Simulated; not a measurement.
**Ti9AlO20 (cell charge −1, with a compensating background) (cell with a defect): density, localisation and related maps**

```cif
data_structure
_symmetry_space_group_name_H-M 'P 1'
_symmetry_Int_Tables_number 1
_cell_length_a 7.6387
_cell_length_b 7.6387
_cell_length_c 7.6387
_cell_angle_alpha 102.540
_cell_angle_beta 113.044
_cell_angle_gamma 113.044
_cell_volume 339.41
loop_
_atom_site_label
_atom_site_type_symbol
_atom_site_fract_x
_atom_site_fract_y
_atom_site_fract_z
_atom_site_occupancy
Al1 Al 0.40000 0.60000 0.80000 1
Ti1 Ti 0.98893 0.99160 0.99832 1
Ti2 Ti 0.81107 0.20939 0.60267 1
Ti3 Ti 0.59328 0.40168 0.19061 1
Ti4 Ti 0.20672 0.79733 0.40840 1
Ti5 Ti 0.69439 0.54704 0.64698 1
Ti6 Ti 0.29994 0.94735 0.85296 1
Ti7 Ti 0.10561 0.15259 0.45265 1
Ti8 Ti 0.90000 0.35000 0.05000 1
Ti9 Ti 0.50006 0.75302 0.24741 1
O1 O 0.69724 0.75963 0.86042 1
O2 O 0.29974 0.15359 0.05639 1
O3 O 0.10276 0.36318 0.66239 1
O4 O 0.90000 0.55633 0.25633 1
O5 O 0.50026 0.95665 0.45384 1
O6 O 0.59847 0.60785 0.40344 1
O7 O 0.20153 0.00497 0.60938 1
O8 O 0.00042 0.20874 0.20923 1
O9 O 0.79958 0.40881 0.80831 1
O10 O 0.40000 0.80145 0.00145 1
O11 O 0.69720 0.34361 0.44335 1
O12 O 0.30080 0.73761 0.64037 1
O13 O 0.10280 0.94616 0.24641 1
O14 O 0.90000 0.14367 0.84367 1
O15 O 0.49920 0.53958 0.03682 1
O16 O 0.40000 0.39855 0.59855 1
O17 O 0.99559 0.79062 0.79215 1
O18 O 0.80441 0.99656 0.39503 1
O19 O 0.59950 0.19077 0.99119 1
O20 O 0.20050 0.59169 0.19126 1
```

Computed without spin polarisation.

Theory: DFT PBEsol, scalar-relativistic, plane waves, PAW.

The density is the valence pseudo-density of a PAW calculation; it isn't the true density close to the nuclei.

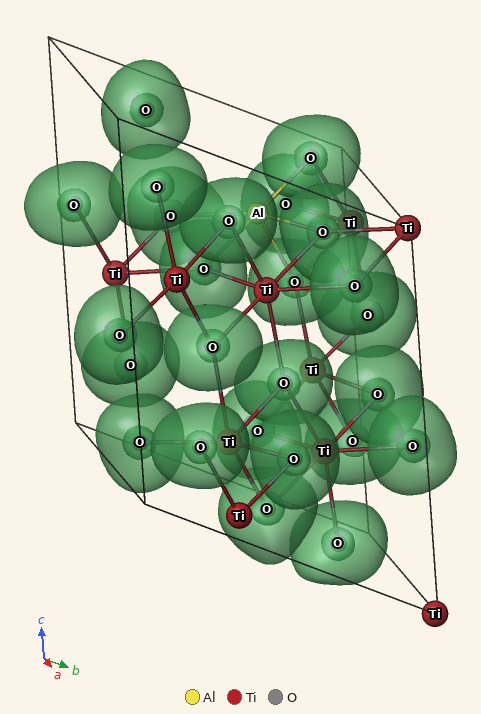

Figure 1. Isosurface of the ELF at 0.65 (green), seen slightly off an axis. Only the valence region is drawn (cores and ρ < 0.01 e/Å³ removed). Sticks mark near contacts.

### Describe the localisation domains.

The surface consists of six regions on O in which the atom's valence shell and bonds are merged and 14 regions wrapped around O (the valence shell of each), counted in one cell of 30 atoms. Any copies at cell faces, edges or corners count once. Along the contacts the grid gives the following. Ti–O (1.86 Å): the ELF peaks at about 0.80 in the valence shell of O, 0.6 Å from its nucleus, and is about 0.25 at the midpoint; no localised pair shows between them. Al–O (1.90 Å): the ELF peaks at about 0.85 in the valence shell of O, 0.7 Å from its nucleus, and is about 0.80 at the midpoint.

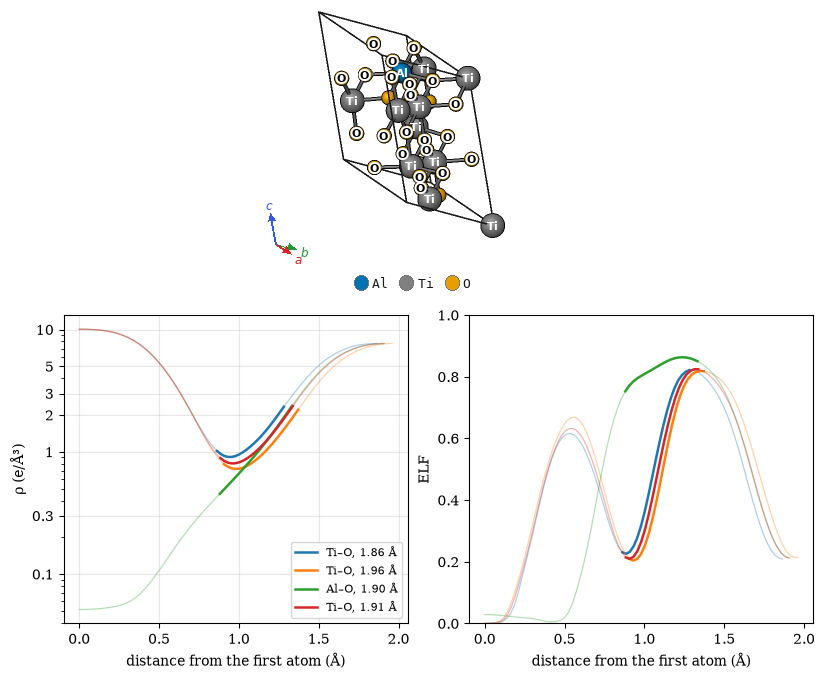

Figure 2. Valence electron density and electron localisation function along straight lines between neighbouring atoms. Thin, pale parts lie inside the atomic spheres. The structure is drawn too.

### What can be read from the curves?

Ti–O (1.86 Å): ρ at the midpoint is about 0.91 e/Å³; the ELF peaks at about 0.80 in the valence shell of O, 0.6 Å from its nucleus, and is about 0.25 at the midpoint (no shared electron pair shows on this line).
Ti–O (1.96 Å): the density is about 0.72 e/Å³ at the midpoint; the ELF peaks at about 0.80 in the valence shell of O, 0.6 Å from its nucleus, and is about 0.25 at the midpoint (no localised pair shows between them).
Al–O (1.90 Å): the density is about 0.57 e/Å³ at the midpoint; the ELF peaks at about 0.85 in the valence shell of O, 0.7 Å from its nucleus, and is about 0.80 at the midpoint.
Ti–O (1.91 Å): ρ is about 0.8 e/Å³ halfway; the ELF peaks at about 0.80 in the valence shell of O, 0.6 Å from its nucleus, and is about 0.25 at the midpoint: no localised pair shows between them.

### Does the calculation give a band gap?

It is gapped, with a Kohn–Sham gap of 2.4 eV at the computed k-points (the band edges may lie off the mesh, which would make the gap smaller).

The PBEsol relaxation behind this (30 atoms in its input) took 17 s of wall time on 8 threads of Arm Neoverse V1, with a peak memory of 1 GiB. The command was `dft run input.yaml --threads 8 --pin off --max-ram 16384MiB --backend cpu --events-out ev --progress --plain --runs-dir out`. The host was shared with other jobs. The program was a development build.
